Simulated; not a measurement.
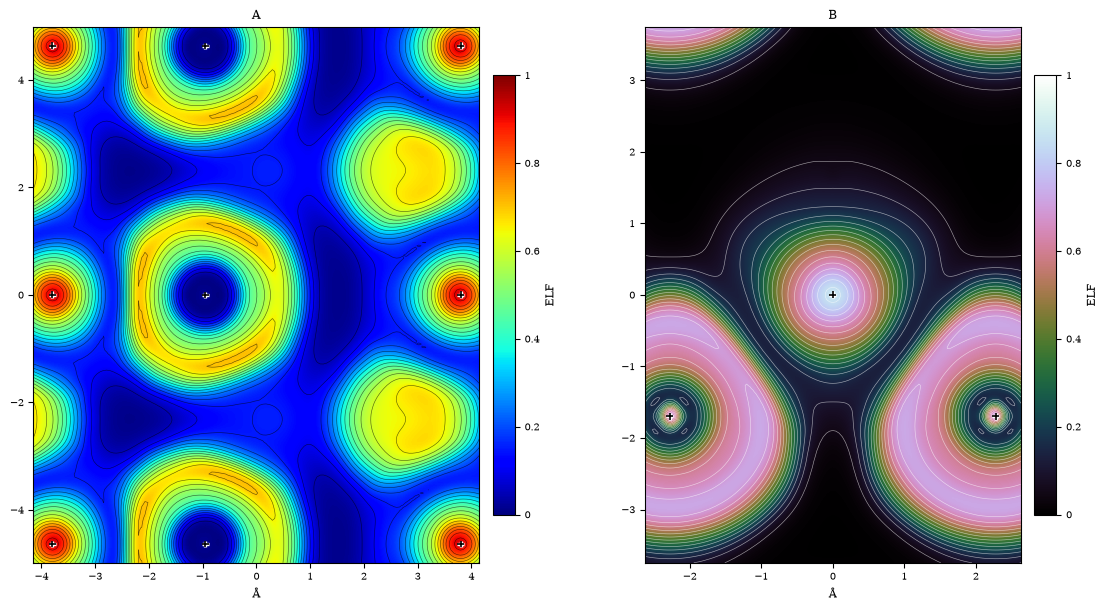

The ELF of 2 systems, each on a plane through atoms (crosses mark nuclei in the plane).

The calculation used an electronic-structure code, DFT, HSE06, plane waves, PAW.

System 1: AgI, the (100) plane of the conventional cell. Space group I-4m2; started from the zincblende prototype, which need not be the ambient phase; changed on purpose from its base cell (epitaxial xy strain -2.0%).

System 2: CdTe, the (11̄0) plane of the conventional cell. Space group P6₃mc; a cell that goes back to a database of computed crystals (as listed there, or changed since), not necessarily the ambient phase; started from the database structure prototype, which need not be the ambient phase.

```cif
data_structure
_symmetry_space_group_name_H-M 'P 1'
_symmetry_Int_Tables_number 1
_cell_length_a 4.6348
_cell_length_b 4.6337
_cell_length_c 7.5962
_cell_angle_alpha 90.000
_cell_angle_beta 90.000
_cell_angle_gamma 120.008
_cell_volume 141.27
loop_
_atom_site_label
_atom_site_type_symbol
_atom_site_fract_x
_atom_site_fract_y
_atom_site_fract_z
_atom_site_occupancy
Cd1 Cd 0.66688 0.33312 0.50027 1
Cd2 Cd 0.33377 0.66688 0.00027 1
Te1 Te 0.33354 0.66643 0.37473 1
Te2 Te 0.66711 0.33357 0.87473 1
```

### Which map belongs to which system?

Panel A is system 2, CdTe: the plane holds Cd and Te. Cd–Te (2.84 Å): the ELF peaks at about 0.70 in the valence shell of Te, 1.2 Å from its nucleus, and drops to about 0.15 between the two atoms. Panel B is system 1, AgI: the plane holds Ag and I. Ag–I (2.84 Å): the ELF is about 0.35 at the midpoint and 0.15 at its lowest between the atoms.

Cost: of two timed runs behind this (HSE06 single point; inputs of 2 to 4 atoms), the shorter took 19 s of wall time and the longer 2 min, on 4 threads of Arm Neoverse N1 or Arm Neoverse V2. Launch command: `dft run input.yaml --threads 4 --pin off --max-ram 4608MiB --backend cpu --events-out ev --progress --plain --runs-dir out`. The hosts were shared, and the program was a development build.
